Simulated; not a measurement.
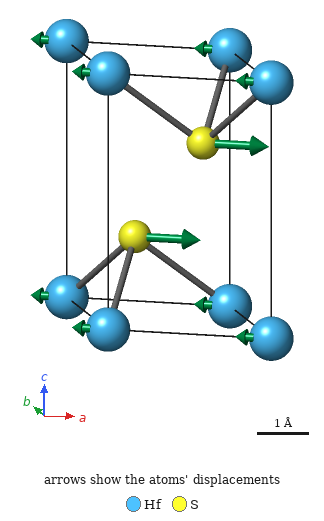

The lowest optical mode of solid HfS$_{2}$ relaxed at 18 GPa, space group P-3m1 (No. 164), at the zone centre. The green arrows give the relative displacements of the atoms. A ball-and-stick model of the cell of the calculation, seen slightly off an axis.

Level of theory: DFT PBEsol, scalar-relativistic, plane waves, PAW. (plane-wave cutoff 420 eV; k-point mesh 12 × 12 × 8; occupations fermi dirac; smearing width 0.15 eV; target pressure 18 GPa; no spin polarisation)

The frequencies depend somewhat on the k-mesh and the smearing.

Is the structure stable against all modes at this point?

Yes: this softest mode has a real frequency, and so have all others here. That speaks for this wave vector alone: the rest of the zone isn't judged here. This is the E_u mode (doubly degenerate; one member of the set is drawn) at 199 cm⁻¹, the lowest optical level, infrared-active by symmetry. The S sublattice moves against the Hf sublattice, along a; the kinetic energy is shared as S 74 %, Hf 26 %. In this calculation the crystal has no gap, so free carriers would screen its infrared response.

Cost: the PBEsol phonon run behind this took 3.3 min of wall time on one thread of Arm Neoverse V1, with a peak memory of 1.3 GiB. Launch command: `dft run input.yaml --threads 1 --pin off --max-ram 3072MiB --backend cpu --events-out ev --progress --plain --runs-dir out`. The host was shared, and the program was a development build.
